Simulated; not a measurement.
System ZnO (space group P6_3mc, No. 186); source of the atomic positions: the geometry relaxed with the program, DFT PBEsol, scalar-relativistic, plane waves, PAW.

```
Zn O
1.0
     3.23006    0.00000    0.00000
    -1.61503    2.79731    0.00000
     0.00000    0.00000    5.21417
Zn O
2 2
Direct
  0.33333 0.66667 0.00158
  0.66667 0.33333 0.50158
  0.33333 0.66667 0.38052
  0.66667 0.33333 0.88052
```

Bonds are taken as O–Zn below 2.2 Å; no other contact counts. Atoms with one bond or none are removed and atoms with two bonds are replaced by edges, until no such atom is left.

Derive the underlying net.

The result is a uninodal 4-connected, three-periodic net: Zn and O are 4-connected nodes. It is the lon net, known from lonsdaleite, wurtzite and tridymite. It is a single net, without interpenetration.

```json
{"node": "Zn and O", "links": "4", "point symbol": "6⁶", "coordination sequence": "4 12 25 44 67 96 130 170 214 264"}
```

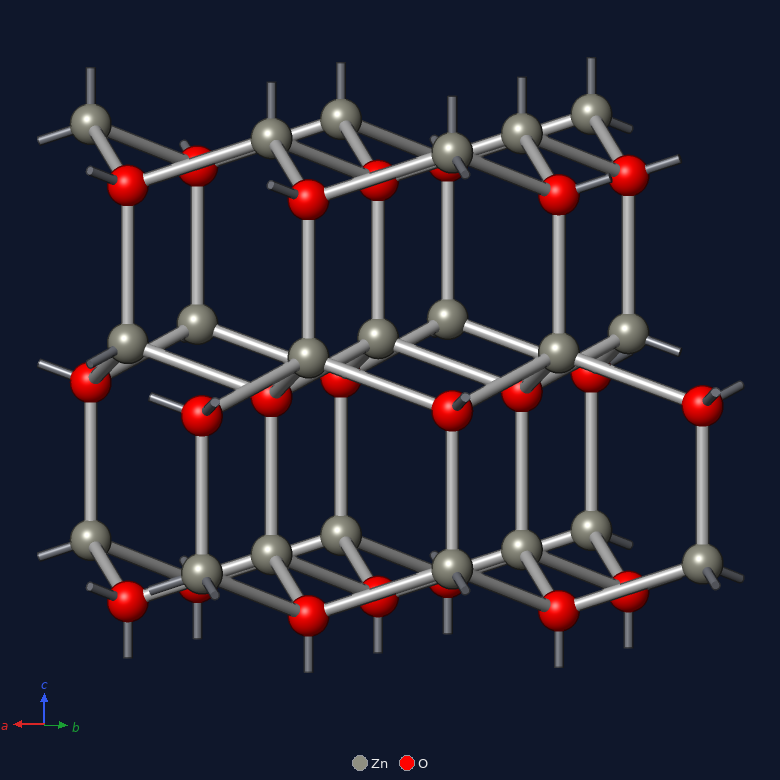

Nodes are coloured by element. Short stubs are edges that leave the cut-out.

Time and hardware: a run of the PBEsol cell relaxation behind this (4 atoms in its input) took 19 s on 2 threads of Intel Xeon Platinum 8581C (Emerald Rapids), with a peak memory of 0.45 GiB. The host was shared, and the program was a development build.
